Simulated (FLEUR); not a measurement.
# A series of single points on HfS2

System: HfS2 (P-3m1, 3 atoms in the cell).
Method: Kohn-Sham DFT of a periodic cell, MJW, all-electron, no spin polarisation (FLEUR MaX-R8.1 (later development tree)).

The 5 runs differ only in the geometry, by an even scaling of the cell at fixed fractional positions. The structure derives from a Materials Project entry.

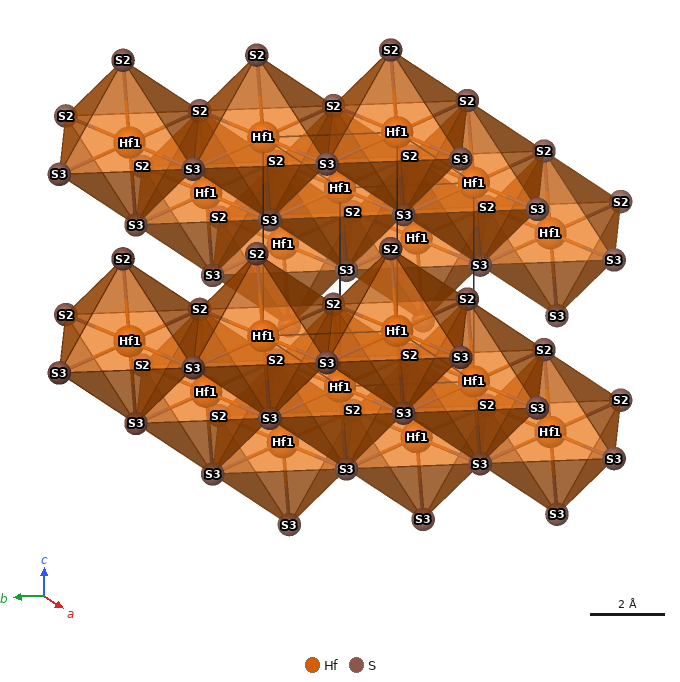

Figure 1. The structure of run 3 (polyhedral view of the cell of the calculation, repeated 2 × 2 × 1, seen at an oblique angle; polyhedra are completed across the faces of the cell; atoms are numbered from 1 in the order of the input).

**Input of run 3**
```
<?xml version="1.0" encoding="UTF-8" standalone="no"?>
<fleurInput fleurInputVersion="0.39">
   <comment>
      HfS2                                                                                                
   </comment>
   <calculationSetup>
      <cutoffs Kmax="4.61" Gmax="14.3" GmaxXC="14.3" numbands="0"/>
      <scfLoop itmax="60" minDistance="0.00001" maxIterBroyd="15" imix="Anderson" alpha="0.05" precondParam="0.0" spinf="2.0" sdNocoIR="T"/>
      <coreElectrons ctail="T" frcor="F" kcrel="0" coretail_lmax="0"/>
      <xcFunctional name="mjw" relativisticCorrections="F"/>
      <magnetism jspins="1"/>
      <soc l_soc="F" theta="0.0" phi="0.0" spav="F"/>
      <expertModes spex="0" secvar="F"/>
      <geometryOptimization l_f="F" forcealpha="1.0" forcemix="BFGS" epsdisp="0.00001" epsforce="0.00001"/>
      <ldaU l_linMix="F" mixParam="0.05" spinf="1.0"/>
   </calculationSetup>
   <cell>
      <bzIntegration valenceElectrons="38.0" mode="hist" fermiSmearingEnergy="0.00183747">
         <kPointListSelection listName="default-1"/>
         <!-- k-points included here -->
         <xi:include xmlns:xi="http://www.w3.org/2001/XInclude" href="kpts.xml"> </xi:include>
      </bzIntegration>
      <!-- symmetry operations included here -->
      <xi:include xmlns:xi="http://www.w3.org/2001/XInclude" href="sym.xml"> </xi:include>
      <bulkLattice scale="1.0000000000">
         <bravaisMatrix>
            <row-1>    6.8779684857168366     0.0000000000000000     0.0000000000000000</row-1>
            <row-2>   -3.4389842428584183     5.9564954350137267     0.0000000000000000</row-2>
            <row-3>    0.0000000000000000     0.0000000000000000    11.4433545987063034</row-3>
         </bravaisMatrix>
      </bulkLattice>
   </cell>
   <atomSpecies>
      <species name="Hafnium (Hf)" element="Hf" atomicNumber="72">
         <mtSphere radius="2.52" gridPoints="857" logIncrement="0.016"/>
         <atomicCutoffs lmax="10" lnonsphr="8"/>
         <electronConfig flipSpins="F">
            <coreConfig>(1s1/2) (2s1/2) (2p1/2) (2p3/2) (3s1/2) (3p1/2) (3p3/2) (4s1/2) (3d3/2) (3d5/2) (4p1/2) (4p3/2) (4d3/2) (4d5/2)</coreConfig>
            <valenceConfig>(5s1/2) (5p1/2) (5p3/2) (6s1/2) (4f5/2) (4f7/2) (5d3/2) (5d5/2)</valenceConfig>
            <stateOccupation state="(5d3/2)" spinUp="0.400000" spinDown="0.400000"/>
            <stateOccupation state="(5d5/2)" spinUp="0.600000" spinDown="0.600000"/>
         </electronConfig>
         <energyParameters s="6" p="6" d="5" f="4"/>
         <lo type="SCLO" l="0" n="5" eDeriv="0"/>
         <lo type="SCLO" l="1" n="5" eDeriv="0"/>
         <lo type="SCLO" l="2" n="5" eDeriv="2"/>
         <lo type="SCLO" l="3" n="4" eDeriv="2"/>
      </species>
      <species name="Sulfur (S)" element="S" atomicNumber="16">
         <mtSphere radius="1.8" gridPoints="613" logIncrement="0.019"/>
         <atomicCutoffs lmax="8" lnonsphr="6"/>
         <electronConfig flipSpins="F">
            <coreConfig>(1s1/2) (2s1/2) (2p1/2) (2p3/2)</coreConfig>
            <valenceConfig>(3s1/2) (3p1/2) (3p3/2)</valenceConfig>
            <stateOccupation state="(3p1/2)" spinUp="0.666667" spinDown="0.666667"/>
            <stateOccupation state="(3p3/2)" spinUp="1.333333" spinDown="1.333333"/>
         </electronConfig>
         <energyParameters s="3" p="3" d="3" f="4"/>
         <lo type="SCLO" l="0" n="3" eDeriv="2"/>
         <lo type="SCLO" l="1" n="3" eDeriv="2"/>
         <lo type="SCLO" l="2" n="3" eDeriv="2"/>
         <lo type="SCLO" l="3" n="4" eDeriv="2"/>
      </species>
   </atomSpecies>
   <atomGroups>
      <atomGroup species="Hafnium (Hf)">
         <relPos label="                   1">.0000000000 .0000000000 .0000000000</relPos>
         <force calculate="T" relaxXYZ="TTT"/>
      </atomGroup>
      <atomGroup species="Sulfur (S)">
         <relPos label="                   2">1.000/3.000 -1.000/3.000 .2360479500</relPos>
         <relPos label="                   3">-1.000/3.000 1.000/3.000 -.2360479500</relPos>
         <force calculate="T" relaxXYZ="TTT"/>
      </atomGroup>
   </atomGroups>
   <output dos="F" band="F" slice="F">
      <checks vchk="F" cdinf="F"/>
      <bandDOS minEnergy="-.5*Htr" maxEnergy="0.5*Htr" sigma="0.015" storeEVData="T"/>
      <vacuumDOS vacdos="F" integ="F" star="F" nstars="0" locx1="0.0" locy1="0.0" locx2="0.0" locy2="0.0" nstm="0" tworkf="0.0"/>
      <unfoldingBand unfoldBand="F" supercellX="1" supercellY="1" supercellZ="1"/>
      <plotting iplot="0" polar="F">
         <plot TwoD="T" vec1="  1.0  0.0  0.0" vec2="  0.0  1.0  0.0" vec3="  0.0  0.0  1.0" zero="  0.0  0.0  0.0" file="plot"/>
      </plotting>
      <chargeDensitySlicing numkpt="0" minEigenval="0.0" maxEigenval="0.0" nnne="0" pallst="F"/>
      <specialOutput eonly="F"/>
      <moessbauerParams electricFieldGradient="T" isomerShift="T" coreHyperfine="T" valenceHyperfine="T"/>
      <magneticCircularDichroism mcd="F" energyLo="-10.0" energyUp="0.0"/>
   </output>
  <!-- We include the file relax.xml here to enable relaxations (see documentation) -->
  <xi:include xmlns:xi="http://www.w3.org/2001/XInclude" href="relax.xml"> <xi:fallback/> </xi:include>
</fleurInput>
```

Command:
```bash
inpgen -f crystal.txt -profile fastHighL; fleur_MPI
```

Run 4 has the same physical settings and fractional positions; its lattice vectors (Å) are:
```
   3.687560    0.000000    0.000000
  -1.843780    3.193521    0.000000
   0.000000    0.000000    6.135250
```

**Results, with one run withheld**

| run | volume per atom (Å³) | free energy per atom, from the lowest run given (meV) | gap on the mesh (eV) |
| --- | --- | --- | --- |
| 1 | 21.768 | 3.79 | 0.96 |
| 2 | 22.231 | 0.00 | 0.99 |
| 3 | 23.157 | 10.48 | 1.04 |
| 4 | 24.084 | ? | ? |
| 5 | 24.547 | 62.92 | 1.09 |

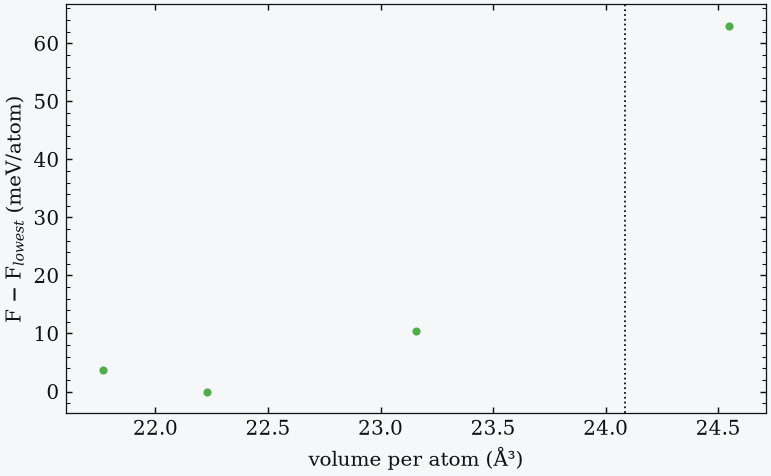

Figure 2. Free energy per atom of the runs given; the dotted line marks run 4.

What should run 4 give?

A quadratic polynomial in V^(−2/3) (the Birch–Murnaghan form), fitted to the 4 runs given, misses them by at most 0.01 meV per atom. With x = V^(−2/3) − 0.12406 Å⁻², it reads F = 5.1139 − 4531.5 x + 1.0015e+06 x² (meV per atom). At run 4 it gives 41.20 meV per atom, and the run itself gives 41.20. The fit has its minimum at 22.273 Å³ per atom, where V d²F/dV² gives 102 GPa. Cell shape and fractional positions are held, so this is the stiffness under even scaling; the relaxed bulk modulus wasn't computed and can be far lower in a crystal of layers, chains or molecules like this one. The gap on the mesh goes, without turning, from 0.96 eV in run 1 to 1.09 eV in run 5; run 4 has 1.08 eV. These are gaps of this functional on this mesh, which can miss the band edges; they aren't the measured gap.

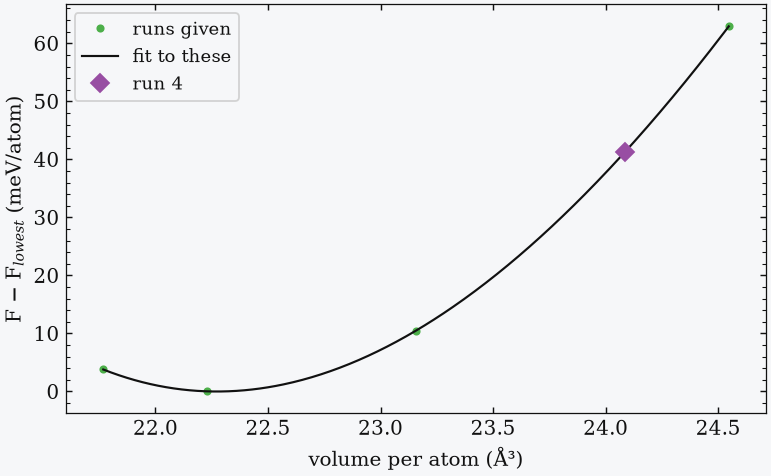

Figure 3. The fit and the withheld run.

**Output (run 4)**
```
Welcome to FLEUR        (www.flapw.de)
      MaX-Release 8.1          (www.max-centre.eu)

 ========== k-point set info ==========
 Selected k-point list: default-1
 k-point list type: mesh
 8 x 8 x 5
 Number of k points: 40

 ------------Calculation Setup---------------------------
 Number of MPI-tasks      :            1
 Number of PE/node        :            1
 Number of OMP-threads    :            1
 Most efficient MPI parallelization for:
           1           2           4           5           8          10          20          40
 Additional eigenvalue parallelization possible
 Number of basis functions:          910
 Approximate size of matrices (H+S) per k-point:         0.012 GB
 --------------------------------------------------------

 Iteration:     1   Distance:      10.43267868 me/bohr^3

 Iteration:     2   Distance:       9.28927900 me/bohr^3

 Iteration:     3   Distance:       5.04967575 me/bohr^3

 Iteration:     4   Distance:       3.43308368 me/bohr^3

 Iteration:     5   Distance:       2.05644633 me/bohr^3

 Iteration:     6   Distance:       0.52022124 me/bohr^3

 Iteration:     7   Distance:       0.47398990 me/bohr^3

 Iteration:     8   Distance:       0.23144217 me/bohr^3

 Iteration:     9   Distance:       0.03899116 me/bohr^3

 Iteration:    10   Distance:       0.02307198 me/bohr^3

 Iteration:    11   Distance:       0.00390828 me/bohr^3

 Iteration:    12   Distance:       0.00318760 me/bohr^3

 Iteration:    13   Distance:       0.00025941 me/bohr^3

 Iteration:    14   Distance:       0.00014896 me/bohr^3

 Iteration:    15   Distance:       0.00003242 me/bohr^3

 Iteration:    16   Distance:       0.00003035 me/bohr^3

 Iteration:    17   Distance:       0.00001353 me/bohr^3

 Iteration:    18   Distance:       0.00000343 me/bohr^3

 ********************************************************************
 Run finished successfully
 Stop message:
   all done
 ********************************************************************
```

Notes: Spin–orbit coupling is left out, which matters for Hf.

Time and hardware: 5 timed runs behind this (MJW equation of state; inputs of 3 atoms) took 2.3 to 2.8 min of wall time each (median 2.5 min), on one thread of Arm Neoverse V2. The hosts were shared, so the times are rough.
